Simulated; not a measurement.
# SiO2 (I-42d): notebook, part 2 of 2

The steps go on from the part before.

### Step 3. Band structure, PBE

Contents of input.yaml:

```yaml
crystal:
  lattice:
    - [-2.4772904627, 2.4772904627, 3.6556712422]
    - [2.4772904627, -2.4772904627, 3.6556712422]
    - [2.4772904627, 2.4772904627, -3.6556712422]
  atoms:
    - { symbol: Si, position: [0.75, 0.25, 0.5] }
    - { symbol: Si, position: [0.0, 0.0, 0.0] }
    - { symbol: O, position: [0.875, 0.02821387, 0.65321387] }
    - { symbol: O, position: [0.77821387, 0.125, 0.15321387] }
    - { symbol: O, position: [0.97178613, 0.625, 0.84678613] }
    - { symbol: O, position: [0.375, 0.22178613, 0.34678613] }
hamiltonian:
  xc: pbe
  pseudopotentials: { kind: nc, source: spms }
kpoints:
  mp_grid: { grid: [8, 8, 8] }
  band_path:
    path:
      - [[0.0, 0.0, 0.0], [0.0, 0.0, 0.5], [-0.2296093669, 0.2296093669, 0.5], [-0.3648046834, 0.3648046834, 0.3648046834], [0.0, 0.0, 0.0], [0.5, 0.5, -0.5], [0.3648046834, 0.6351953166, -0.3648046834], [0.0, 0.5, 0.0], [0.25, 0.25, 0.25], [0.5, 0.5, -0.2296093669], [0.5, 0.5, -0.5]]
      - [[0.0, 0.0, 0.5], [0.25, 0.25, 0.25]]
    npoints: 14
scf:
  occupations: { method: fermi_dirac, width: 0.05 }
  n_extra_bands: 15
output:
  forces: true
  stress: true
  eigenvalues: true
  fatbands: false
```

Potentials or basis: SPMS NC.

Started as:

```sh
$ dft run input.yaml --threads 2 --pin off --max-ram 5632MiB --backend cpu --events-out ev --progress --plain --runs-dir out
```

The program printed:

```text
Warning: RAYON_NUM_THREADS=2 ignored (pool sized by the plan → 2); use --threads N
scf.n_extra_bands = 15 over 16 filled bands (N_el = 32.0): the run solves 31 bands
Engine: dft, aarch64-unknown-linux-gnu
Pseudopotentials: kind: nc
Pseudopotential: Si, nc, valence charge 4, recommended cutoff 408.17079368981996 eV (normal), Si.nc.paw
Pseudopotential: O, nc, valence charge 6, recommended cutoff 1034.032677347544 eV (normal), O.nc.paw
Functional definition: PBE
  parameter kappa = 0.804
  parameter beta = 0.06672455060314922
  exchange = pbe_x(kappa = kappa, mu = beta*pi^2/3)
  correlation = pbe_c(beta = beta)
Crystal: 6 atoms, lattice volume = 89.739 Å³
Basis set: ecut = 1034.032677347544 eV, 6783 PW (Γ), exchange–correlation on 108×108×108 points (8 copies of the dense FFT grid, shifted against one another)
Bands: 31, of which v1, the nominal top of the filled ones, is band 16 counted from 1 (15 counted from 0)
Symmetry: 8 space group operations
Space group: I-42d (ITA 122), of the structure as read, at distance tolerance 4.5e-5 Å
k-points: 59 of 512 (time reversal used)
Non-local potential: Si, projectors of the file, l = 0: 2, l = 1: 2, l = 2: 2
Non-local potential: O, projectors of the file, l = 0: 2, l = 1: 2, l = 2: 1
Initial density: superposition of atomic densities (chi_scale 0.1, normalization cell, long waves kept (reshape's long-wave potential 0.00 eV rms))
Initial wavefunctions: pseudopotential atomic-orbital guess
Functional: x = pbe(κ = 0.804, μ = 0.2195149727645171), c = pbe(β = 0.06672455060314922)
SCF iter   1: F=—  HF=-2041.410476 eV  |F-HF|=—  |Δ(HF+E_count)|=         —  Δρ=1.26e-1  dr2=1.25e1  ethr=3.10e-3  ⟨swp⟩=6.1  Hψ=10095  notcnv=0  defer=155
preconditioner: auto → none  [insulator: Δε(μ)=7.619 eV  Ē_g=21.012 eV  σ=0.050 eV  W_gap=1.00  n_scr=14 (ndim 8)  ℏωp=22.2 eV  f_vac=0.147  D(μ)=0.00/eV (n_scr^D=0)  ε∞_Penn≈2.1]
SCF iter   2: F=—  HF=-2037.959619 eV  |F-HF|=—  |Δ(HF+E_count)|=    3.45e0  Δρ=5.92e-2  dr2=1.27e0  ethr=3.10e-3  ⟨swp⟩=4.1  Hψ=4944  notcnv=0  defer=494
SCF iter   3: F=—  HF=-2037.654398 eV  |F-HF|=—  |Δ(HF+E_count)|=   3.05e-1  Δρ=1.94e-2  dr2=1.40e-1  ethr=3.10e-3  ⟨swp⟩=2.6  Hψ=2946  notcnv=0  defer=496
SCF iter   4: F=—  HF=-2037.654713 eV  |F-HF|=—  |Δ(HF+E_count)|=   3.15e-4  Δρ=1.78e-3  dr2=1.01e-3  ethr=4.37e-4  ⟨swp⟩=2.5  Hψ=3058  notcnv=0  defer=491
SCF iter   5: F=—  HF=-2037.655026 eV  |F-HF|=—  |Δ(HF+E_count)|=   3.12e-4  Δρ=2.26e-4  dr2=1.95e-5  ethr=3.16e-6  ⟨swp⟩=2.7  Hψ=2297  notcnv=0  defer=491
SCF iter   6: F=—  HF=-2037.655006 eV  |F-HF|=—  |Δ(HF+E_count)|=   2.00e-5  Δρ=3.50e-5  dr2=4.63e-7  ethr=6.10e-8  ⟨swp⟩=2.4  Hψ=2460  notcnv=0  defer=491
SCF iter   7: F=-2037.655006 eV  HF=-2037.655006 eV  |F-HF|=1.31e-9  |Δ(HF+E_count)|=   3.98e-7  Δρ=2.56e-6  dr2=3.61e-9  ethr=3.13e-10  ⟨swp⟩=12.8  Hψ=12875  notcnv=0
SCF 1 converged in 7 iterations: F = -2037.655006 eV  dr2 = 3.61e-9
NSCF: frozen V_eff on 156 k-points
SCF converged after 7 iterations
Free energy (F): -2037.655006 eV
Harris-Foulkes:  -2037.655006 eV  (|F-HF|=1.31e-9)
Internal energy: -2037.655006 eV  (E = F + TS)
E sigma→0 (E₀):  -2037.655006 eV
Fermi energy:    3.842895 eV
--- Per-component energies (eV) ---
  E_band       = -188.713985
  E_kinetic    = 1333.627397
  E_local      = -2366.213846  (includes V_loc(G=0)·N_el)
  E_nonlocal   = -273.908072
  E_hartree    = 864.664615
  E_xc         = -549.818014
  E_vxc        = -611.551533  (∫ρ·V_xc dr)
  E_ewald      = -1046.007085
  E_smearing   = -0.000000  (= −TS)
  E_closure    = 0.000000  (closes the sum)
  Σ components = -2037.655006   (vs F -2037.655006, Δ=0.00e0)
--- Forces (eV/Å), atoms counted from 1 ---
  atom   1  Si     0.00000000     0.00000000    -0.00000000
  atom   2  Si     0.00000000    -0.00000000     0.00000000
  atom   3  O     -0.23212796     0.00000000    -0.00000000
  atom   4  O     -0.00000000    -0.23212796     0.00000000
  atom   5  O     -0.00000000     0.23212796    -0.00000000
  atom   6  O      0.23212796    -0.00000000     0.00000000
  max |Σ_I F_I| component: 1.11e-16 eV/Å
--- Stress (GPa, compression-positive) ---
        4.036029      -0.000000      -0.000000
       -0.000000       4.036029       0.000000
       -0.000000       0.000000       3.939749
  P = ⅓ Tr σ = 4.0039 GPa (40.039 kbar)
--- Band table (eV; the first three rows and the last of 59) ---
  k-point 0: bands = ["-18.3595", "-16.2804", "-16.2804", "-16.2209", "-8.4331", "-4.7463", "-4.7463", "-4.4805", "-1.7482", "-1.3220", "-0.8299", "-0.8299", "-0.7770", "0.0875", "0.7753", "0.7753", "6.7359", "9.6449", "11.4529", "11.4529", "11.5141", "12.7896", "12.7896", "13.8761", "14.5258", "14.6684", "15.8813", "15.8813", "16.1167", "16.5166", "17.7763"]
  k-point 1: bands = ["-18.2960", "-16.3852", "-16.2844", "-16.2289", "-8.2714", "-4.8849", "-4.6688", "-4.3973", "-1.7895", "-1.2695", "-1.0149", "-0.8381", "-0.8322", "0.1141", "0.7277", "0.7291", "7.0662", "9.8432", "10.9060", "11.3229", "12.0916", "12.5266", "12.7522", "13.6444", "14.4388", "14.5069", "15.9544", "16.1337", "16.6875", "16.7270", "18.0110"]
  k-point 2: bands = ["-18.1106", "-16.6652", "-16.2928", "-16.2501", "-7.8251", "-5.2383", "-4.4645", "-4.2391", "-1.8992", "-1.3800", "-1.1675", "-1.0065", "-0.7995", "0.1302", "0.6053", "0.6184", "7.9237", "10.2997", "10.5833", "11.0810", "12.2818", "12.4158", "12.8129", "12.8561", "13.9798", "14.6448", "15.9105", "16.2476", "17.1665", "17.7310", "18.3449"]
  k-point 58: bands = ["-17.4405", "-17.4405", "-16.3143", "-16.3143", "-6.2889", "-6.2889", "-4.1745", "-4.1745", "-1.7064", "-1.7064", "-1.3026", "-1.3026", "-0.6915", "-0.6915", "0.4532", "0.4532", "9.7191", "9.7191", "11.0782", "11.0782", "12.4988", "12.4988", "13.5436", "13.5436", "14.5299", "14.5299", "15.0283", "15.0283", "17.4806", "17.4806", "18.8174"]
```

bands.tsv:

```text
# k_distance	band_0	band_1	band_2	band_3	band_4	band_5	band_6	band_7	band_8	band_9	band_10	band_11	band_12	band_13	band_14	band_15	band_16	band_17	band_18	band_19	band_20	band_21	band_22	band_23	band_24	band_25	band_26	band_27	band_28	band_29	band_30
[... 175 lines left out ...]
6.411153	-21.292852	-21.292852	-20.135954	-20.135954	-10.290136	-10.290136	-7.981536	-7.981536	-5.812639	-5.812639	-4.905193	-4.905193	-4.073871	-4.073871	-3.508891	-3.508891	6.420036	6.420036	6.567969	6.567969	8.275189	8.275189	8.921735	8.921735	10.789453	10.789453	11.067126	11.067126	13.887003	13.887003	15.848720
6.441845	-21.292847	-21.292847	-20.135963	-20.135963	-10.289869	-10.289869	-7.982312	-7.982311	-5.813248	-5.813248	-4.902156	-4.902156	-4.074455	-4.074455	-3.510223	-3.510223	6.441582	6.441582	6.543411	6.543411	8.277862	8.277862	8.920308	8.920308	10.881637	10.881637	10.970574	10.970574	13.895698	13.895698	15.854353
```

Run time: 60 s. Hardware: 2 threads of Arm Neoverse V2, shared host; peak memory 1 GiB.

What came out:

```yaml
Free_energy: -2037.6550 eV
Pressure: 4.0 GPa
Largest_force: 0.232 eV/Å
Band_gap_on_the_k_mesh: 5.96 eV, direct
Band_gap_along_the_path: 5.96 eV, direct
```

Forces in eV/Å, atoms in the order of the input:
```
Si   0.000  0.000  0.000
Si   0.000  0.000  0.000
O   -0.232  0.000  0.000
O    0.000 -0.232  0.000
O    0.000  0.232  0.000
O    0.232  0.000  0.000
```

Stress tensor (GPa, compression positive):
```
4.04 0.00 0.00
0.00 4.04 0.00
0.00 0.00 3.94
```

Levels at the corners of the path, in eV from the valence-band top:
| point | band 12 | band 13 | band 14 | band 15 | band 16 | band 17 | band 18 | band 19 | band 20 | band 21 |
| --- | --- | --- | --- | --- | --- | --- | --- | --- | --- | --- |
| Γ | -1.61 | -1.55 | -0.69 | 0.00 | 0.00 | 5.96 | 8.87 | 10.68 | 10.68 | 10.74 |
| X | -2.07 | -0.97 | -0.97 | -0.34 | -0.34 | 9.17 | 9.17 | 10.27 | 10.27 | 11.19 |
| Y | -1.91 | -1.08 | -1.08 | -0.46 | -0.46 | 9.56 | 9.56 | 9.67 | 9.67 | 10.94 |
| S | -1.55 | -1.42 | -1.12 | -0.64 | -0.26 | 9.16 | 9.42 | 9.42 | 10.18 | 11.08 |
| Γ | -1.61 | -1.55 | -0.69 | 0.00 | 0.00 | 5.96 | 8.87 | 10.68 | 10.68 | 10.74 |
| Z | -2.08 | -1.47 | -1.47 | -0.32 | -0.32 | 8.94 | 8.94 | 10.30 | 10.30 | 11.72 |
| S1 | -1.55 | -1.42 | -1.12 | -0.64 | -0.26 | 9.16 | 9.42 | 9.42 | 10.18 | 11.08 |
| N | -1.62 | -1.49 | -0.79 | -0.49 | -0.14 | 8.27 | 9.00 | 9.77 | 10.27 | 10.86 |
| P | -1.83 | -1.01 | -1.01 | -0.44 | -0.44 | 9.51 | 9.51 | 9.61 | 9.61 | 11.35 |
| Y1 | -1.91 | -1.08 | -1.08 | -0.46 | -0.46 | 9.56 | 9.56 | 9.67 | 9.67 | 10.94 |
| Z | -2.08 | -1.47 | -1.47 | -0.32 | -0.32 | 8.94 | 8.94 | 10.30 | 10.30 | 11.72 |
| X | -2.07 | -0.97 | -0.97 | -0.34 | -0.34 | 9.17 | 9.17 | 10.27 | 10.27 | 11.19 |
| P | -1.83 | -1.01 | -1.01 | -0.44 | -0.44 | 9.51 | 9.51 | 9.61 | 9.61 | 11.35 |

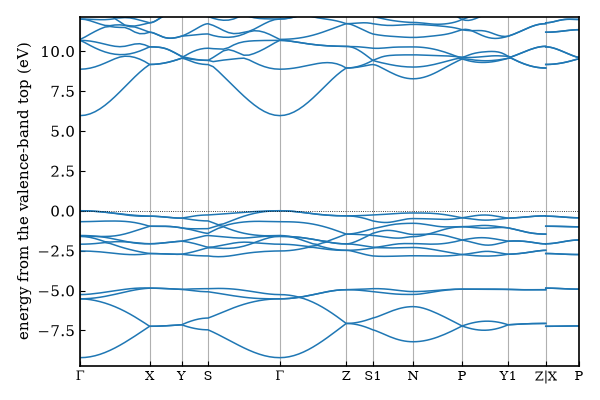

Bands along the path. Deeper bands lie below the picture.

Caveat: the pressure holds a Pulay correction of +0.3 GPa for the finite cutoff. Expect the measured gap to be larger: semilocal functionals such as PBE lack the derivative discontinuity.

### Step 4. Band structure, PBE

Changes to input.yaml since step 3:

```diff
@@ -14,3 +14,3 @@
   xc: pbe
-  pseudopotentials: { kind: nc, source: spms }
+  pseudopotentials: { kind: nc, accuracy: standard }
 kpoints:
@@ -29,2 +29,2 @@
   eigenvalues: true
-  fatbands: false
+  fatbands: true
```

Potentials or basis: PseudoDojo standard (PBE files).

Started as:

```sh
$ dft run input.yaml --threads 2 --pin off --max-ram 5632MiB --backend cpu --events-out ev --progress --plain --runs-dir out
```

Wall time 1.8 min (2 threads of Arm Neoverse V2, shared host); peak memory 1.1 GiB.

The run converged. Its results:

| Item | Value |
| --- | --- |
| Free energy | -2038.3533 eV |
| Pressure | 4.0 GPa |
| Largest force | 0.229 eV/Å |
| Band gap on the k mesh | 5.96 eV, direct |
| Band gap along the path | 5.96 eV, direct |

Forces on the atoms (eV/Å):
```
Si   0.000  0.000  0.000
Si   0.000  0.000  0.000
O   -0.229  0.000  0.000
O    0.000 -0.229  0.000
O    0.000  0.229  0.000
O    0.229  0.000  0.000
```

Stress tensor (GPa, compression positive):
```
4.00 0.00 0.00
0.00 4.00 0.00
0.00 0.00 3.91
```

Levels at the corners of the path, in eV from the valence-band top:
| point | band 13 | band 14 | band 15 | band 16 | band 17 | band 18 | band 19 | band 20 |
| --- | --- | --- | --- | --- | --- | --- | --- | --- |
| Γ | -1.55 | -0.69 | 0.00 | 0.00 | 5.96 | 8.87 | 10.68 | 10.68 |
| X | -0.97 | -0.97 | -0.34 | -0.34 | 9.17 | 9.17 | 10.27 | 10.27 |
| Y | -1.08 | -1.08 | -0.46 | -0.46 | 9.56 | 9.56 | 9.67 | 9.67 |
| S | -1.42 | -1.12 | -0.64 | -0.26 | 9.16 | 9.42 | 9.42 | 10.18 |
| Γ | -1.55 | -0.69 | 0.00 | 0.00 | 5.96 | 8.87 | 10.68 | 10.68 |
| Z | -1.47 | -1.47 | -0.32 | -0.32 | 8.94 | 8.94 | 10.30 | 10.30 |
| S1 | -1.42 | -1.12 | -0.64 | -0.26 | 9.16 | 9.42 | 9.42 | 10.18 |
| N | -1.49 | -0.79 | -0.49 | -0.14 | 8.27 | 9.00 | 9.77 | 10.27 |
| P | -1.01 | -1.01 | -0.44 | -0.44 | 9.51 | 9.51 | 9.61 | 9.61 |
| Y1 | -1.08 | -1.08 | -0.46 | -0.46 | 9.56 | 9.56 | 9.67 | 9.67 |
| Z | -1.47 | -1.47 | -0.32 | -0.32 | 8.94 | 8.94 | 10.30 | 10.30 |
| X | -0.97 | -0.97 | -0.34 | -0.34 | 9.17 | 9.17 | 10.27 | 10.27 |
| P | -1.01 | -1.01 | -0.44 | -0.44 | 9.51 | 9.51 | 9.61 | 9.61 |

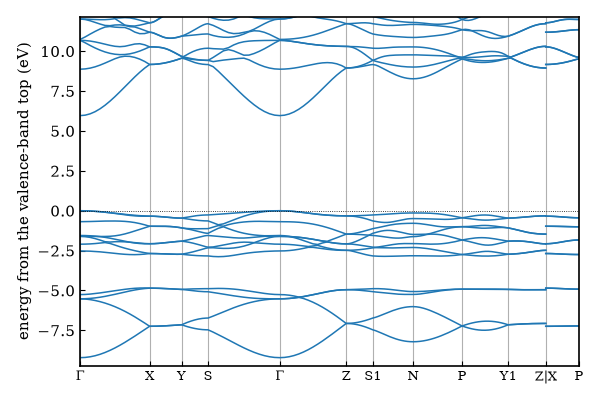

Bands along the path. Deeper bands lie below the picture.

### Step 5. Summary

| potentials or basis | cutoff (eV) | gap on the mesh (eV) | pressure (GPa) | largest force (eV/Å) |
| --- | --- | --- | --- | --- |
| JTH PAW | 1380 | 5.92 | 2.9 | 0.14 |
| SPMS NC | 1034 | 5.96 | 4.0 | 0.23 |
| PseudoDojo standard (PBE files) | 1143 | 5.96 | 4.0 | 0.23 |

Alike in all rows: task band structure; level PBE; no spin polarisation; cell as given; k mesh 8 × 8 × 8; smearing fermi-dirac 0.05 eV.

Absolute energies hang on the potentials; compare differences alone.
